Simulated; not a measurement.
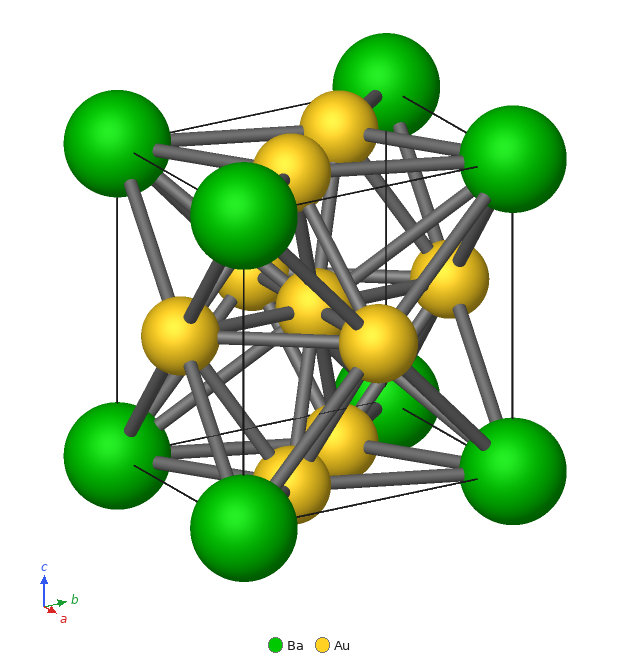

The figure gives a ball-and-stick picture of the atoms, viewed slightly off an axis. The parallelepiped is the conventional unit cell. Cell: a = 5.85 Å, b = 5.85 Å, c = 4.61 Å, α = 90.00°, β = 90.00°, γ = 120.00°.

It goes back to a structure as deposited in the Crystallography Open Database. Earlier steps of the study may have refined or changed the cell and positions. It was the input of a calculation with the program.

> State composition, symmetry and coordination.

Its composition is BaAu$_{5}$. It belongs to space group P6/mmm (No. 191) and has a primitive hexagonal lattice. Type of structure: CaCu₅ type. Content of the cell: 1 Ba, 5 Au (Z = 1). Ba is coordinated by 18 Au at about 3.4 to 3.7 Å. Au takes two kinds of site: 2c with six Au and three Ba (about 2.9 Å to Au, 3.4 Å to Ba); 3g with eight Au and four Ba (about 2.9 Å to Au, 3.7 Å to Ba). The bonds build a three-dimensional framework.

The calculation used DFT r2SCAN, scalar-relativistic, plane waves, PAW, with a kinetic-energy cutoff of 500 eV, a 9×9×8 mesh of k-points, Gaussian smearing of 0.1 eV, no spin polarisation.

> What is the electronic character?

A metal: bands cross the Fermi level.

> How charged are the atoms, by the Bader scheme?

Ba +1.43 e; Au -0.31 to -0.27 e.

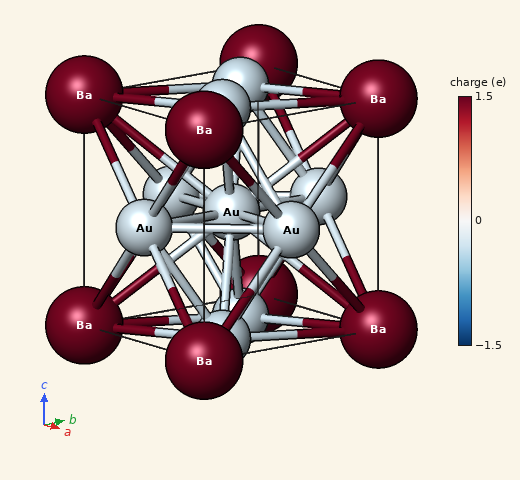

The atoms coloured by those charges. The run's cell of 6 atoms is drawn.

> Is this the optimised geometry for these settings?

No. All forces vanish to within 0.01 eV/Å. The pressure is -2.2 GPa, so the cell would contract.

The r2SCAN single point behind this (6 atoms in its input) took 2.9 min (wall time) on one thread of Intel Xeon Platinum 8488C (Sapphire Rapids). Command: `dft run input.yaml --threads 1 --pin off --max-ram 2560MiB --backend cpu --events-out ev --progress --plain --runs-dir out`. The host was shared, and the program was a development build.
